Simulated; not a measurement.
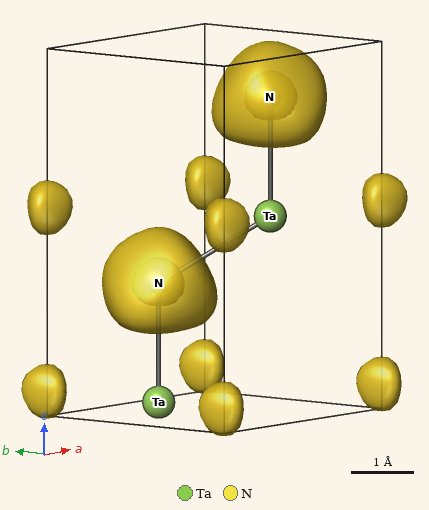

Figure 1: TaN. Isosurface of the electron localisation function at 0.65 (yellow), seen at an oblique angle. Core shells and regions of very low density are left out. Sticks mark near contacts.

Space group P6₃mc.

Theory: DFT r2SCAN, scalar-relativistic, plane waves, PAW.

```
Ta N
1.0
     3.13722    0.00000    0.00000
    -1.56861    2.71691    0.00000
     0.00000    0.00000    6.07923
Ta N
2 2
Direct
  0.33333 0.66667 0.03078
  0.66667 0.33333 0.53078
  0.33333 0.66667 0.35422
  0.66667 0.33333 0.85422
```

Q: Where are the electrons localised?

A: The surface consists of two regions wrapped around N (the valence shell of each) and two pockets between the atoms, centred on no nucleus (multi-centre or interstitial), counted in one cell of 4 atoms. Any copies at cell faces, edges or corners count once.

Values along some short contacts:
Ta–N (1.97 Å): the ELF peaks at about 0.85 in the valence shell of N, 0.6 Å from its nucleus, and drops to about 0.30 between the two atoms. Ta–N (2.11 Å): the ELF peaks at about 0.80 in the valence shell of N, 0.6 Å from its nucleus, and drops to about 0.25 between the two atoms (no localised pair shows between them).

Q: Does the calculation make it a metal, or give it a gap?

A: It has no gap at the Fermi level in this calculation; for some compounds with open d or f shells that is a failure of the functional, or of the magnetic order tried, and not a property.

Run time: the r2SCAN cell relaxation behind this (4 atoms in its input) took 96 s of wall time on one thread of AMD EPYC 9R45 (Zen 5), with a peak memory of 0.71 GiB. Command: `dft run input.yaml --threads 1 --pin off --max-ram 3072MiB --backend cpu --events-out ev --progress --plain --runs-dir out`. The host was shared, so the time is rough. The program was a development build.
